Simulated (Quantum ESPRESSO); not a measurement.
# Electronic-structure run, with input and output: CdS (part 1 of 2)

CdS (F-43m, 2 atoms in the cell), computed with Kohn-Sham DFT of a periodic cell, EV93, SSSP 1.3 efficiency PBE, no spin polarisation (Quantum ESPRESSO 7.5).

The structure derives from an entry of the Crystallography Open Database.

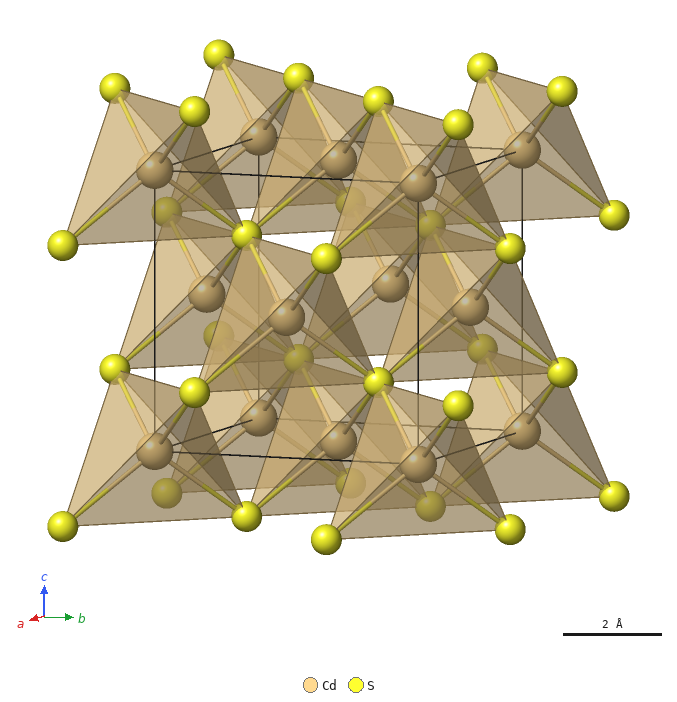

The structure as given in the input (polyhedral view of the cell 4 times as large as that of the calculation, set on its symmetry axes, seen slightly off an axis; polyhedra are completed across the faces of the cell).

**Input**
```
&CONTROL
  calculation = 'scf'
  prefix = 'pwscf'
  outdir = './tmp'
  pseudo_dir = './pseudo'
  tprnfor = .true.
  tstress = .true.
  disk_io = 'low'
/
&SYSTEM
  ibrav = 0
  nat = 2
  ntyp = 2
  ecutwfc = 60
  ecutrho = 480
  nbnd = 15
  input_dft = 'ev93'
  occupations = 'smearing'
  smearing = 'fd'
  degauss = 0.00183747
/
&ELECTRONS
  conv_thr = 4d-10
  electron_maxstep = 120
  mixing_beta = 0.5
/
ATOMIC_SPECIES
Cd   112.4140 Cd.pbe-dn-rrkjus_psl.0.3.1.UPF
S     32.0600 s_pbe_v1.4.uspp.F.UPF
CELL_PARAMETERS angstrom
   0.0000000000    2.9165000000    2.9165000000
   2.9165000000    0.0000000000    2.9165000000
   2.9165000000    2.9165000000    0.0000000000
ATOMIC_POSITIONS angstrom
Cd     0.0000000000    0.0000000000    0.0000000000
S      4.3747500000    4.3747500000    4.3747500000
K_POINTS automatic
8 8 8 0 0 0
```

**File pp_density.in**
```
&INPUTPP
  prefix = 'pwscf'
  outdir = './tmp'
  filplot = 'density.dat'
  plot_num = 0
/
&PLOT
  nfile = 1
  filepp(1) = 'density.dat'
  iflag = 3
  output_format = 6
  fileout = 'density.cube'
/
```

**File pp_potential.in**
```
&INPUTPP
  prefix = 'pwscf'
  outdir = './tmp'
  filplot = 'potential.dat'
  plot_num = 11
/
&PLOT
  nfile = 1
  filepp(1) = 'potential.dat'
  iflag = 3
  output_format = 6
  fileout = 'potential.cube'
/
```

**File bands.in**
```
&CONTROL
  calculation = 'bands'
  prefix = 'pwscf'
  outdir = './tmp'
  pseudo_dir = './pseudo'
  disk_io = 'low'
  verbosity = 'high'
/
&SYSTEM
  ibrav = 0
  nat = 2
  ntyp = 2
  ecutwfc = 60
  ecutrho = 480
  nbnd = 15
  input_dft = 'ev93'
  occupations = 'smearing'
  smearing = 'fd'
  degauss = 0.00183747
/
&ELECTRONS
  conv_thr = 1d-08
  electron_maxstep = 120
  mixing_beta = 0.5
  diago_full_acc = .true.
/
ATOMIC_SPECIES
Cd   112.4140 Cd.pbe-dn-rrkjus_psl.0.3.1.UPF
S     32.0600 s_pbe_v1.4.uspp.F.UPF
CELL_PARAMETERS angstrom
   0.0000000000    2.9165000000    2.9165000000
   2.9165000000    0.0000000000    2.9165000000
   2.9165000000    2.9165000000    0.0000000000
ATOMIC_POSITIONS angstrom
Cd     0.0000000000    0.0000000000    0.0000000000
S      4.3747500000    4.3747500000    4.3747500000
K_POINTS crystal
60
 0.0000000000  0.0000000000  0.0000000000 1
 0.0625000000  0.0000000000  0.0625000000 1
 0.1250000000  0.0000000000  0.1250000000 1
 0.1875000000  0.0000000000  0.1875000000 1
 0.2500000000  0.0000000000  0.2500000000 1
 0.3125000000  0.0000000000  0.3125000000 1
 0.3750000000  0.0000000000  0.3750000000 1
 0.4375000000  0.0000000000  0.4375000000 1
 0.5000000000  0.0000000000  0.5000000000 1
 0.5000000000  0.0625000000  0.5625000000 1
 0.5000000000  0.1250000000  0.6250000000 1
 0.5000000000  0.1875000000  0.6875000000 1
 0.5000000000  0.2500000000  0.7500000000 1
 0.4375000000  0.3125000000  0.7500000000 1
 0.3750000000  0.3750000000  0.7500000000 1
 0.3375000000  0.3375000000  0.6750000000 1
 0.3000000000  0.3000000000  0.6000000000 1
 0.2625000000  0.2625000000  0.5250000000 1
 0.2250000000  0.2250000000  0.4500000000 1
 0.1875000000  0.1875000000  0.3750000000 1
 0.1500000000  0.1500000000  0.3000000000 1
 0.1125000000  0.1125000000  0.2250000000 1
 0.0750000000  0.0750000000  0.1500000000 1
 0.0375000000  0.0375000000  0.0750000000 1
 0.0000000000  0.0000000000  0.0000000000 1
 0.0625000000  0.0625000000  0.0625000000 1
 0.1250000000  0.1250000000  0.1250000000 1
 0.1875000000  0.1875000000  0.1875000000 1
 0.2500000000  0.2500000000  0.2500000000 1
 0.3125000000  0.3125000000  0.3125000000 1
 0.3750000000  0.3750000000  0.3750000000 1
 0.4375000000  0.4375000000  0.4375000000 1
 0.5000000000  0.5000000000  0.5000000000 1
 0.5250000000  0.4500000000  0.5250000000 1
 0.5500000000  0.4000000000  0.5500000000 1
 0.5750000000  0.3500000000  0.5750000000 1
 0.6000000000  0.3000000000  0.6000000000 1
 0.6250000000  0.2500000000  0.6250000000 1
 0.5833333333  0.2500000000  0.6666666667 1
 0.5416666667  0.2500000000  0.7083333333 1
 0.5000000000  0.2500000000  0.7500000000 1
 0.5000000000  0.2857142857  0.7142857143 1
 0.5000000000  0.3214285714  0.6785714286 1
 0.5000000000  0.3571428571  0.6428571429 1
 0.5000000000  0.3928571429  0.6071428571 1
 0.5000000000  0.4285714286  0.5714285714 1
 0.5000000000  0.4642857143  0.5357142857 1
 0.5000000000  0.5000000000  0.5000000000 1
 0.4821428571  0.4821428571  0.5357142857 1
 0.4642857143  0.4642857143  0.5714285714 1
 0.4464285714  0.4464285714  0.6071428571 1
 0.4285714286  0.4285714286  0.6428571429 1
 0.4107142857  0.4107142857  0.6785714286 1
 0.3928571429  0.3928571429  0.7142857143 1
 0.3750000000  0.3750000000  0.7500000000 1
 0.6250000000  0.2500000000  0.6250000000 1
 0.5937500000  0.1875000000  0.5937500000 1
 0.5625000000  0.1250000000  0.5625000000 1
 0.5312500000  0.0625000000  0.5312500000 1
 0.5000000000  0.0000000000  0.5000000000 1
```

Hardware: 1 thread of Intel Xeon (Sapphire Rapids), 192 GiB of memory available, shared host.

Run as:
```bash
OMP_NUM_THREADS=1 pw.x -in pw.in > pw.out
OMP_NUM_THREADS=1 pp.x -in pp_density.in > pp_density.out
OMP_NUM_THREADS=1 pp.x -in pp_potential.in > pp_potential.out
OMP_NUM_THREADS=1 pw.x -in bands.in > bands.out
```

**What the program printed**
```
This program is part of the open-source Quantum ESPRESSO suite
     for quantum simulation of materials; please cite
         "P. Giannozzi et al., J. Phys.:Condens. Matter 21 395502 (2009);
         "P. Giannozzi et al., J. Phys.:Condens. Matter 29 465901 (2017);
         "P. Giannozzi et al., J. Chem. Phys. 152 154105 (2020);
          URL
     in publications or presentations arising from this work. More details at

     file Cd.pbe-dn-rrkjus_psl.0.3.1.UPF: wavefunction(s)  4D renormalized

     IMPORTANT: XC functional enforced from input :
     Exchange-correlation= EV93
                           (   1   4  25   0   0   0   0)
     Any further DFT definition will be discarded
     Please, verify this is what you really want

     Message from routine setup:
     using ibrav=0 with symmetry is DISCOURAGED, use correct ibrav instead

     Subspace diagonalization in iterative solution of the eigenvalue problem:
     a serial algorithm will be used

     G-vector sticks info
     --------------------
     sticks:   dense  smooth     PW     G-vecs:    dense   smooth      PW
     Sum        2017    1003    301                59535    20875    3479

     Using Slab Decomposition

     bravais-lattice index     =            0
     lattice parameter (alat)  =       7.7943  a.u.
     unit-cell volume          =     334.8209 (a.u.)^3
     number of atoms/cell      =            2
     number of atomic types    =            2
     number of electrons       =        18.00
     number of Kohn-Sham states=           15
     kinetic-energy cutoff     =      60.0000  Ry
     charge density cutoff     =     480.0000  Ry
     scf convergence threshold =      4.0E-10
     mixing beta               =       0.5000
     number of iterations used =            8  plain     mixing
     Exchange-correlation= EV93
                           (   1   4  25   0   0   0   0)

     celldm(1)=   7.794277  celldm(2)=   0.000000  celldm(3)=   0.000000
     celldm(4)=   0.000000  celldm(5)=   0.000000  celldm(6)=   0.000000

     crystal axes: (cart. coord. in units of alat)
               a(1) = (   0.000000   0.707107   0.707107 )
               a(2) = (   0.707107   0.000000   0.707107 )
               a(3) = (   0.707107   0.707107   0.000000 )

     reciprocal axes: (cart. coord. in units 2 pi/alat)
               b(1) = ( -0.707107  0.707107  0.707107 )
               b(2) = (  0.707107 -0.707107  0.707107 )
               b(3) = (  0.707107  0.707107 -0.707107 )

     PseudoPot. # 1 for Cd read from file:
     Cd.pbe-dn-rrkjus_psl.0.3.1.UPF
     Pseudo is Ultrasoft + core correction, Zval = 12.0
     Generated using "atomic" code by A. Dal Corso  v.5.0.99 svn rev. 10869
     Using radial grid of 1239 points,  6 beta functions with:
                l(1) =   0
                l(2) =   0
                l(3) =   1
                l(4) =   1
                l(5) =   2
                l(6) =   2
     Q(r) pseudized with 0 coefficients

     PseudoPot. # 2 for S  read from file:
     s_pbe_v1.4.uspp.F.UPF
     Pseudo is Ultrasoft + core correction, Zval =  6.0
     Generated by new atomic code, or converted to UPF format
     Using radial grid of  907 points,  6 beta functions with:
                l(1) =   0
                l(2) =   0
                l(3) =   1
                l(4) =   1
                l(5) =   2
                l(6) =   2
     Q(r) pseudized with  8 coefficients,  rinner =    1.300   1.300   1.300
                                                       1.300   1.300

     atomic species   valence    mass     pseudopotential
     Cd               12.00   112.41400     Cd( 1.00)
     S                 6.00    32.06000     S ( 1.00)

     24 Sym. Ops. (no inversion) found

   Cartesian axes

     site n.     atom                  positions (alat units)
         1        Cd     tau(   1) = (   0.0000000   0.0000000   0.0000000  )
         2        S      tau(   2) = (   1.0606602   1.0606602   1.0606602  )

     number of k points=    29  Fermi-Dirac smearing, width (Ry)=  0.0018
                       cart. coord. in units 2pi/alat
        k(    1) = (   0.0000000   0.0000000   0.0000000), wk =   0.0039062
        k(    2) = (   0.0883883   0.0883883  -0.0883883), wk =   0.0312500
        k(    3) = (   0.1767767   0.1767767  -0.1767767), wk =   0.0312500
        k(    4) = (   0.2651650   0.2651650  -0.2651650), wk =   0.0312500
        k(    5) = (  -0.3535534  -0.3535534   0.3535534), wk =   0.0156250
        k(    6) = (   0.1767767   0.0000000   0.0000000), wk =   0.0234375
        k(    7) = (   0.2651650   0.0883883  -0.0883883), wk =   0.0937500
        k(    8) = (   0.3535534   0.1767767  -0.1767767), wk =   0.0937500
        k(    9) = (  -0.2651650  -0.4419417   0.4419417), wk =   0.0937500
        k(   10) = (  -0.1767767  -0.3535534   0.3535534), wk =   0.0937500
        k(   11) = (  -0.0883883  -0.2651650   0.2651650), wk =   0.0937500
        k(   12) = (   0.0000000  -0.1767767   0.1767767), wk =   0.0468750
        k(   13) = (   0.3535534   0.0000000   0.0000000), wk =   0.0234375
        k(   14) = (   0.4419417   0.0883883  -0.0883883), wk =   0.0937500
        k(   15) = (  -0.1767767  -0.5303301   0.5303301), wk =   0.0937500
        k(   16) = (  -0.0883883  -0.4419417   0.4419417), wk =   0.0937500
        k(   17) = (   0.0000000  -0.3535534   0.3535534), wk =   0.0468750
        k(   18) = (   0.5303301   0.0000000   0.0000000), wk =   0.0234375
        k(   19) = (  -0.0883883  -0.6187184   0.6187184), wk =   0.0937500
        k(   20) = (   0.0000000  -0.5303301   0.5303301), wk =   0.0468750
        k(   21) = (  -0.7071068   0.0000000   0.0000000), wk =   0.0117188
        k(   22) = (   0.3535534   0.1767767   0.0000000), wk =   0.0937500
        k(   23) = (  -0.2651650  -0.4419417   0.6187184), wk =   0.1875000
        k(   24) = (  -0.1767767  -0.3535534   0.5303301), wk =   0.0937500
        k(   25) = (  -0.1767767  -0.5303301   0.7071068), wk =   0.0937500
        k(   26) = (  -0.0883883  -0.4419417   0.6187184), wk =   0.1875000
        k(   27) = (   0.0000000  -0.3535534   0.5303301), wk =   0.0937500
        k(   28) = (  -0.7071068   0.1767767   0.0000000), wk =   0.0468750
        k(   29) = (  -0.7071068   0.3535534   0.0000000), wk =   0.0234375

     Dense  grid:    59535 G-vectors     FFT dimensions: (  60,  60,  60)

     Smooth grid:    20875 G-vectors     FFT dimensions: (  40,  40,  40)

     Initial potential from superposition of free atoms

     starting charge      17.9951, renormalised to      18.0000
     Starting wfcs are   13 randomized atomic wfcs +    2 random wfcs

     Self-consistent Calculation

     iteration #  1     ecut=    60.00 Ry     beta= 0.50
     Davidson diagonalization with overlap
     ethr =  1.00E-02,  avg # of iterations =  7.2

     total energy              =    -147.83615038 Ry
     estimated scf accuracy    <       0.19269739 Ry

     iteration #  2     ecut=    60.00 Ry     beta= 0.50
     Davidson diagonalization with overlap
     ethr =  1.07E-03,  avg # of iterations =  2.0

     total energy              =    -147.87679079 Ry
     estimated scf accuracy    <       0.00538896 Ry

     iteration #  3     ecut=    60.00 Ry     beta= 0.50
     Davidson diagonalization with overlap
     c_bands:  1 eigenvalues not converged
     ethr =  2.99E-05,  avg # of iterations =  8.9

     total energy              =    -147.87811052 Ry
     estimated scf accuracy    <       0.00152598 Ry

     iteration #  4     ecut=    60.00 Ry     beta= 0.50
     Davidson diagonalization with overlap
     ethr =  8.48E-06,  avg # of iterations =  2.9

     total energy              =    -147.87842867 Ry
     estimated scf accuracy    <       0.00014471 Ry
```

Timing: the EV93 band structure behind this (2 atoms in its input) took 73 s (wall time) on one thread of Intel Xeon Platinum 8488C (Sapphire Rapids). The machine was shared with other jobs.
